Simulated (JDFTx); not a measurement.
## MgSe: 7 runs along one coordinate

System: MgSe (F-43m, 2 atoms in the cell).
Method: Kohn-Sham DFT of a periodic cell, PBEsol, PseudoDojo-SR-PBEsol-0.4.1-standard, no spin polarisation (JDFTx 1.7.0 (patched build)).

The 7 runs differ only in the geometry, by an even scaling of the cell at fixed fractional positions. The structure derives from a Materials Project entry.

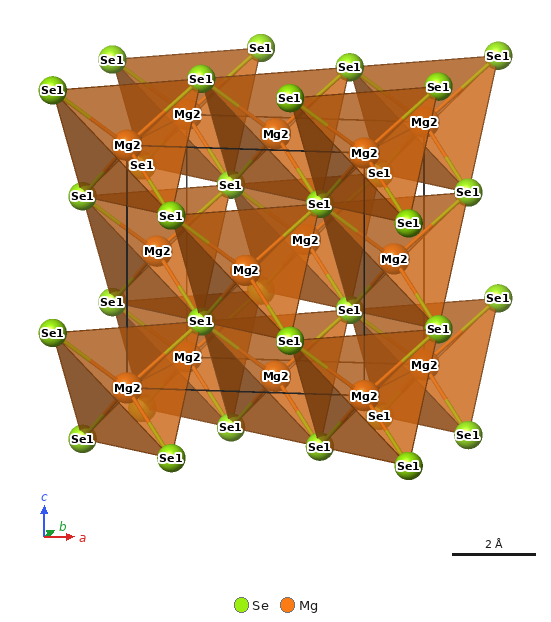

Figure 1. The structure of run 4 (polyhedral view of the cell 4 times as large as that of the calculation, set on its symmetry axes, seen slightly off an axis; polyhedra are completed across the faces of the cell; atoms are numbered from 1 in the order of the input). An atom can appear more than once, as a periodic image.

### Input of run 4
```
lattice \
    0.0000000000     5.6104602259     5.6104602259 \
    5.6104602259     0.0000000000     5.6104602259 \
    5.6104602259     5.6104602259     0.0000000000
coords-type Lattice
ion Se     0.7500000000     0.7500000000     0.7500000000 1
ion Mg     0.0000000000     0.0000000000     0.0000000000 1

ion-species pseudo/Se.upf
ion-species pseudo/Mg.upf
elec-cutoff 43 344
elec-ex-corr gga-PBEsol
kpoint-folding 8 8 8
elec-smearing Fermi 0.0018374661
elec-n-bands 19
electronic-SCF nIterations 100 energyDiffThreshold 1e-09
electronic-minimize nIterations 30 energyDiffThreshold 1e-7
forces-output-coords Cartesian

dump-name run.$VAR
dump End Ecomponents EigStats BandEigs Kpoints Forces Stress
```

Command:
```bash
jdftx -c 1 -i MgSe.in -o MgSe.out
```

Run 2 differs from it as follows:
```diff
-    0.0000000000     5.6104602259     5.6104602259 \
-    5.6104602259     0.0000000000     5.6104602259 \
-    5.6104602259     5.6104602259     0.0000000000
+    0.0000000000     5.5346339006     5.5346339006 \
+    5.5346339006     0.0000000000     5.5346339006 \
+    5.5346339006     5.5346339006     0.0000000000
```

### Results, with one run withheld

| run | volume per atom (Å³) | free energy per atom, from the lowest run given (meV) | pressure (GPa) | gap on the mesh (eV) |
| --- | --- | --- | --- | --- |
| 1 | 24.600 | 15.54 | 3.33 | 2.78 |
| 2 | 25.123 | ? | ? | ? |
| 3 | 25.646 | 1.62 | 1.00 | 2.60 |
| 4 | 26.170 | 0.00 | −0.01 | 2.51 |
| 5 | 26.693 | 1.49 | −0.91 | 2.43 |
| 6 | 27.216 | 5.79 | −1.73 | 2.35 |
| 7 | 27.740 | 12.63 | −2.47 | 2.27 |

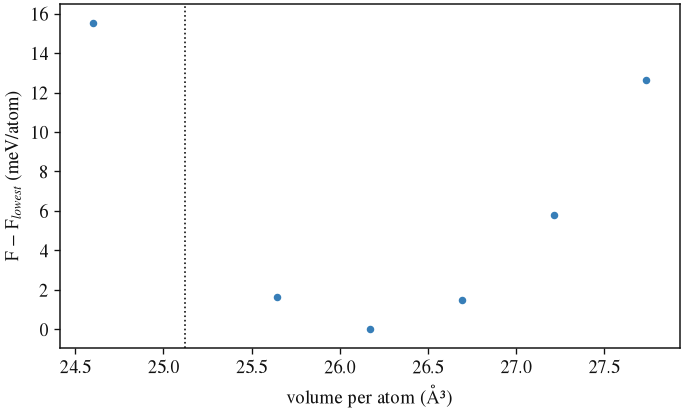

Figure 2. Free energy per atom of the runs given; the dotted line marks run 2.

What should run 2 give?

A cubic polynomial in V^(−2/3) (the Birch–Murnaghan form), fitted to the 6 runs given, misses them by under 0.01 meV per atom. With x = V^(−2/3) − 0.11305 Å⁻², it reads F = 0.1062 − 535.21 x + 6.7822e+05 x² + 2.8551e+05 x³ (meV per atom). At run 2 it gives 6.67 meV per atom, and the run itself gives 6.68. The slope of the fit gives a pressure −dF/dV of 2.11 GPa there, and the run prints 2.10 GPa. The fit has its minimum at 26.171 Å³ per atom, where V d²F/dV² gives 47.5 GPa: the bulk modulus at this level, since symmetry fixes the shape and the positions. The gap on the mesh goes, without turning, from 2.78 eV in run 1 to 2.27 eV in run 7; run 2 has 2.69 eV. These are gaps of this functional on this mesh, which can miss the band edges; they aren't the measured gap.

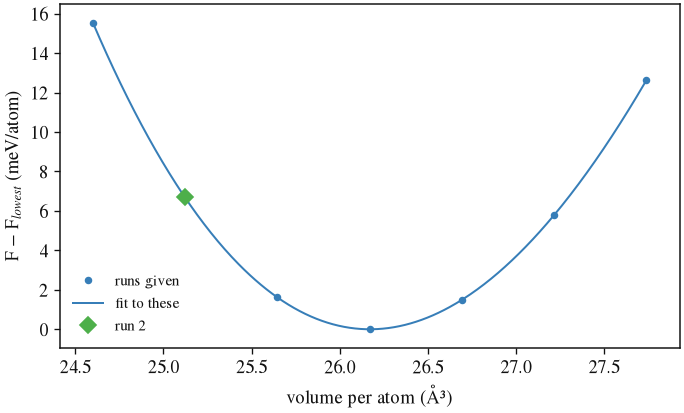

Figure 3. The fit and the withheld run.

### Some lines of the output (run 2)
```
[...]
unit cell volume = 339.076
     Etot =     -170.7934211528779542
        F =     -170.7934211528779542
	HOMO-LUMO gap: +0.098726
	Optical gap  : +0.098726 at state 0 ( [ +0.000000 +0.000000 +0.000000 ] spin 0 )
```

Timing: 7 timed runs behind this (PBEsol equation of state; inputs of 2 atoms) took 2 to 2.1 min of wall time each (median 2 min), on one thread of Arm Neoverse V1. The hosts were shared with other jobs, which can slow a run.
